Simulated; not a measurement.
Band-structure calculation, with input and output: CdTe (part 2 of 2)

CdTe (Cmcm, 4 atoms in the cell); DFT, PBE, PAW with the program's default frozen-core files, scalar-relativistic, no spin polarisation; cutoff 420 eV, 9×9×6 k-mesh, Fermi–Dirac smearing of 0.05 eV. The structure derives from a Materials Project entry. It belongs to a series of runs on one base structure; here: PAW files in place of LAPW.

Geometry of the input (Å; fractional positions):
```
3.0653  -3.0946  0.0000
3.0653  3.0946  0.0000
0.0000  0.0000  6.0907
Cd 0.2770  0.7230  0.7500
Cd 0.7230  0.2770  0.2500
Te 0.7661  0.2339  0.7500
Te 0.2339  0.7661  0.2500
```

### File dos.tsv, continued
```
-0.400000	3.081073e0	7.097371e1
-0.200000	3.141081e0	7.161006e1
0.000000	1.196040e0	7.210935e1
0.200000	3.747540e-1	7.218990e1
0.400000	4.370501e-1	7.227134e1
0.600000	5.030086e-1	7.236448e1
0.800000	5.978550e-1	7.247410e1
1.000000	7.062275e-1	7.260431e1
1.200000	8.478469e-1	7.275734e1
1.400000	1.074776e0	7.294920e1
1.600000	1.301754e0	7.318737e1
1.800000	1.501000e0	7.346754e1
2.000000	1.702851e0	7.378778e1
2.200000	2.079742e0	7.415554e1
2.400000	2.213470e0	7.461267e1
2.600000	1.991460e0	7.502501e1
2.800000	2.105236e0	7.542441e1
3.000000	1.557114e0	7.583286e1
3.200000	2.361971e-1	7.599636e1
3.400000	1.037007e-2	7.600000e1
3.600000	6.349444e-1	7.603146e1
3.800000	1.304968e0	7.625208e1
4.000000	1.468860e0	7.652455e1
4.200000	2.284160e0	7.689074e1
4.400000	3.044007e0	7.742808e1
4.600000	3.824958e0	7.810731e1
4.800000	3.712047e0	7.890202e1
5.000000	3.430251e0	7.961495e1
5.200000	2.999553e0	8.025794e1
5.400000	2.768097e0	8.081435e1
5.600000	3.437244e0	8.142236e1
5.800000	3.300495e0	8.212435e1
6.000000	3.517538e0	8.278840e1
6.200000	3.627009e0	8.351831e1
6.400000	3.183009e0	8.419453e1
6.600000	2.914661e0	8.480814e1
6.800000	2.617185e0	8.535340e1
7.000000	2.950355e0	8.590108e1
7.200000	3.253082e0	8.651134e1
7.400000	1.995692e0	8.709889e1
7.600000	1.113530e0	8.737526e1
7.800000	8.121368e-1	8.756812e1
8.000000	5.437061e-1	8.770050e1
```

### File populations.tsv
```
# site	symbol	l	j	q
# orbitals = lowdin
# n_electrons = 72.000000
# spilling = 0.005674
0	Cd	0_4S	-	1.997584
0	Cd	0_5S	-	0.948611
0	Cd	1_4P	-	5.999357
0	Cd	2_4D	-	9.982102
1	Cd	0_4S	-	1.997584
1	Cd	0_5S	-	0.948611
1	Cd	1_4P	-	5.999357
1	Cd	2_4D	-	9.982102
2	Te	0_5S	-	1.941007
2	Te	1_5P	-	4.927487
2	Te	2_4D	-	9.999578
3	Te	0_5S	-	1.941007
3	Te	1_5P	-	4.927487
3	Te	2_4D	-	9.999578
```

### File rho_z.tsv
```
# z_ang	rho[e/angstrom^3]
# format = dft-planar-average/11
# lattice	3.065291000	-3.094609000	0.000000000
# lattice	3.065291000	3.094609000	0.000000000
# lattice	0.000000000	0.000000000	6.090652000
# sites	4
# site	48	3.065291000	1.380009937	4.567989000
# site	48	3.065291000	-1.380009937	1.522663000
# site	52	3.065291000	-1.647179911	4.567989000
# site	52	3.065291000	1.647179911	1.522663000
0.000000	8.292313e-2
0.135348	8.692613e-2
0.270696	9.963509e-2
0.406043	1.231232e-1
0.541391	1.619743e-1
0.676739	2.264971e-1
0.812087	3.469017e-1
0.947435	5.699682e-1
1.082783	9.142378e-1
1.218130	1.329181e0
1.353478	1.698139e0
1.488826	1.888144e0
1.624174	1.822443e0
1.759522	1.528172e0
1.894870	1.119001e0
2.030217	7.282758e-1
2.165565	4.431371e-1
2.300913	2.767926e-1
2.436261	1.897934e-1
2.571609	1.402312e-1
2.706956	1.098091e-1
2.842304	9.210743e-2
2.977652	8.390948e-2
3.113000	8.390948e-2
3.248348	9.210743e-2
3.383696	1.098091e-1
3.519043	1.402312e-1
3.654391	1.897934e-1
3.789739	2.767926e-1
3.925087	4.431371e-1
4.060435	7.282758e-1
4.195782	1.119001e0
4.331130	1.528172e0
4.466478	1.822443e0
4.601826	1.888144e0
4.737174	1.698139e0
4.872522	1.329181e0
5.007869	9.142378e-1
5.143217	5.699682e-1
5.278565	3.469017e-1
5.413913	2.264971e-1
5.549261	1.619743e-1
5.684609	1.231232e-1
5.819956	9.963509e-2
5.955304	8.692613e-2
```

### File v_z.tsv
```
# z_ang	v_es[eV]	v_tot[eV]
# format = dft-planar-average/11
# xc	pbe
# density_cutoff_ev	1680
# datasets	Cd=:simpson_from_first_knot:soft	Te=:simpson_from_first_knot:soft
# lattice	3.065291000	-3.094609000	0.000000000
# lattice	3.065291000	3.094609000	0.000000000
# lattice	0.000000000	0.000000000	6.090652000
# sites	4
# site	48	3.065291000	1.380009937	4.567989000
# site	48	3.065291000	-1.380009937	1.522663000
# site	52	3.065291000	-1.647179911	4.567989000
# site	52	3.065291000	1.647179911	1.522663000
0.000000	1.289583e1	6.041936e0
0.135348	1.275823e1	5.822525e0
0.270696	1.232872e1	5.206424e0
0.406043	1.153854e1	4.039894e0
0.541391	1.019095e1	2.062575e0
0.676739	8.434652e0	-4.739348e-1
0.812087	6.821864e0	-2.954912e0
0.947435	5.777895e0	-4.887155e0
1.082783	5.403671e0	-6.085833e0
1.218130	5.539889e0	-6.618801e0
1.353478	5.878983e0	-6.736005e0
1.488826	6.098959e0	-6.714967e0
1.624174	6.020059e0	-6.727911e0
1.759522	5.705845e0	-6.710813e0
1.894870	5.424926e0	-6.422797e0
2.030217	5.512402e0	-5.579077e0
2.165565	6.214910e0	-4.008237e0
2.300913	7.576517e0	-1.758884e0
2.436261	9.331907e0	8.274676e-1
2.571609	1.093993e1	3.151903e0
2.706956	1.199082e1	4.714366e0
2.842304	1.258097e1	5.564631e0
2.977652	1.286208e1	5.985352e0
3.113000	1.286208e1	5.985352e0
3.248348	1.258097e1	5.564631e0
3.383696	1.199082e1	4.714366e0
3.519043	1.093993e1	3.151903e0
3.654391	9.331907e0	8.274676e-1
3.789739	7.576517e0	-1.758884e0
3.925087	6.214910e0	-4.008237e0
4.060435	5.512402e0	-5.579077e0
4.195782	5.424926e0	-6.422797e0
4.331130	5.705845e0	-6.710813e0
4.466478	6.020059e0	-6.727911e0
4.601826	6.098959e0	-6.714967e0
4.737174	5.878983e0	-6.736005e0
4.872522	5.539889e0	-6.618801e0
5.007869	5.403671e0	-6.085833e0
5.143217	5.777895e0	-4.887155e0
5.278565	6.821864e0	-2.954912e0
5.413913	8.434652e0	-4.739348e-1
5.549261	1.019095e1	2.062575e0
5.684609	1.153854e1	4.039894e0
5.819956	1.232872e1	5.206424e0
5.955304	1.275823e1	5.822525e0
```

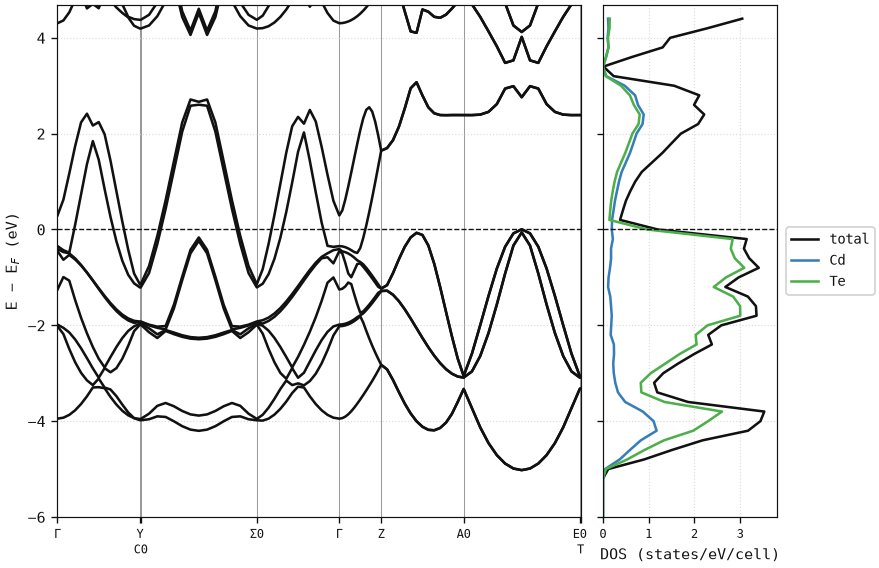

*Band structure along Γ–Y–C0–Σ0–Γ–Z–A0–E0–T and density of states (projected on Löwdin-orthogonalised atomic shells), with energies from the Fermi level.*

Bands cross the Fermi level: a metal at this level of theory.

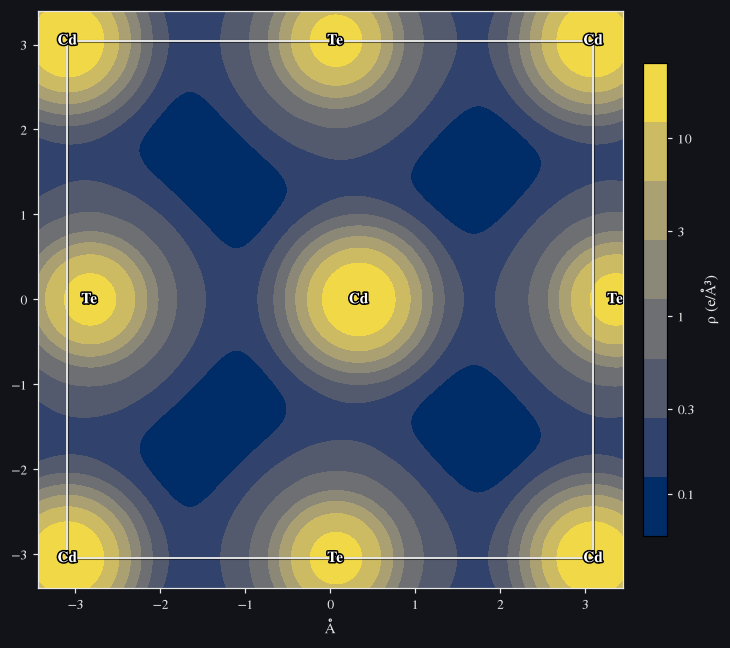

*Valence charge density (pseudo) on the (100) plane of the conventional cell.*

The section cuts through Cd and Te sites. Cd–Te (3.06 Å): ρ at the midpoint is about 0.23 e/Å³. Cd–Te (3.16 Å): ρ is about 0.19 e/Å³ halfway. Away from the nuclei the density in this plane falls to 0.06 e/Å³ at its lowest. The plotted fields are those of the smooth pseudo-waves, so they aren't physical inside the PAW spheres.

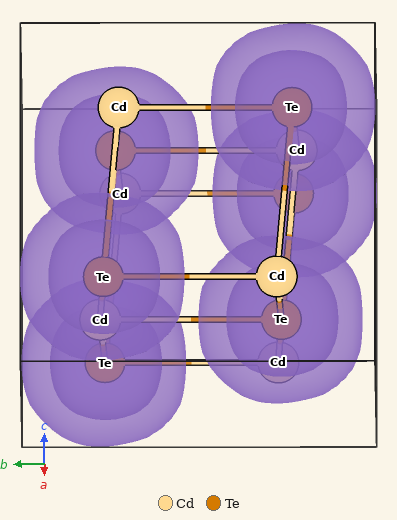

*Isosurface of the electron localisation function at 0.55 (purple), seen at an oblique angle. Only the valence region is drawn (cores and ρ < 0.01 e/Å³ removed). Sticks mark near contacts. The outline is the cell set on symmetry axes.*

Along the contacts the grid gives the following. Cd–Te (3.03 Å): the ELF peaks at about 0.65 in the valence shell of Te, 1.2 Å from its nucleus, and drops to about 0.15 between the two atoms. Cd–Te (3.16 Å): the ELF peaks at about 0.65 in the valence shell of Te, 1.3 Å from its nucleus, and drops to about 0.15 between the two atoms.

### Summary

| quantity | value |
| --- | --- |
| outcome | converged |
| space group (tolerance 0.01 Å) | Cmcm (63) |
| electrons treated | 72 |
| free energy | −30469.9514 eV |
| Fermi energy | 9.789 eV |
| pressure | −0.26 GPa |
| field gradient V_zz (10²¹ V/m²) | Cd 0.47, Cd 0.47, Te −0.97, Te −0.97 |
| electronic character | metal |
| largest force (length of the vector) | 0.040 eV/Å |
| hardware | 1 thread of Intel Xeon @ 2.50GHz (Skylake/Cascade Lake), 12 GiB of memory available, shared host |
| wall time | 78 s |
| peak memory | 0.74 GiB |

Warnings of the run: the field gradients leave out spin–orbit coupling.
